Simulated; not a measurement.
Input

```
crystal:
  lattice:
    - [4.53830414719, 0.0, 0.0]
    - [-2.26915207359, 3.93028668156, 0.0]
    - [0.0, 0.0, 7.4428856013]
  atoms:
    - { symbol: Cd, position: [0.333333333333, 0.666666666667, 0.000283377367] }
    - { symbol: Cd, position: [0.666666666667, 0.333333333333, 0.500283377367] }
    - { symbol: Te, position: [0.333333333333, 0.666666666667, 0.374716622633] }
    - { symbol: Te, position: [0.666666666667, 0.333333333333, 0.874716622633] }
kpoints:
  mp_grid: { grid: [6, 6, 4] }
scf:
  occupations: { method: fixed }
hamiltonian:
  xc: pbesol
  pseudopotentials: { kind: paw }
relax:
  f_tol: 0.002
  max_steps: 80
output:
  forces: true
  stress: true
  write_density: true
  write_potential: true
  elf: true
  volumetric_format: npy
```

Command:

```sh
dft run input.yaml --threads 1 --pin off --max-ram 3072MiB --backend cpu --events-out ev --progress --plain --runs-dir out
```

Below, planes, directions and counts refer to the conventional cell (a = 4.54 Å, b = 4.54 Å, c = 7.44 Å, α = 90.00°, β = 90.00°, γ = 120.00°).

Space group P6₃mc; a structure from a database of computed crystals, not necessarily the ambient phase.

Level of theory: DFT, PBEsol, PAW with the program's default frozen-core files, scalar-relativistic; relaxation of atoms.

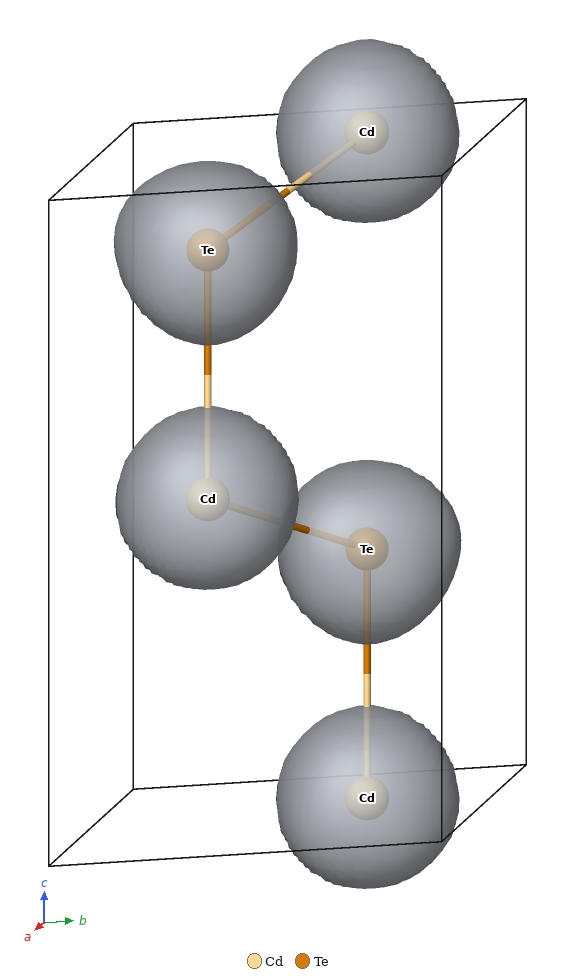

CdTe. Isosurface of the valence pseudo-density at 0.6 e/Å³ (grey), seen slightly off an axis. Sticks mark near contacts.

The density is the valence pseudo-density of a PAW calculation; it isn't the true density close to the nuclei.

Which contacts does the surface bridge?

At this value the density breaks into separate islands; it holds about 80 % of the electrons treated as valence (semicore included). It bridges none of the near contacts. It is pinched off along the sampled Cd–Te (2.78 Å) contacts. On the grid the lowest density along these lines, outside the cores, is 0.35 e/Å³ (Cd–Te, 2.78 Å).

The PBEsol relaxation behind this (4 atoms in its input) needed 7.9 s (wall time) on one thread of AMD EPYC 9R45 (Zen 5), with a peak memory of 0.45 GiB. The host was shared, and the program was a development build.
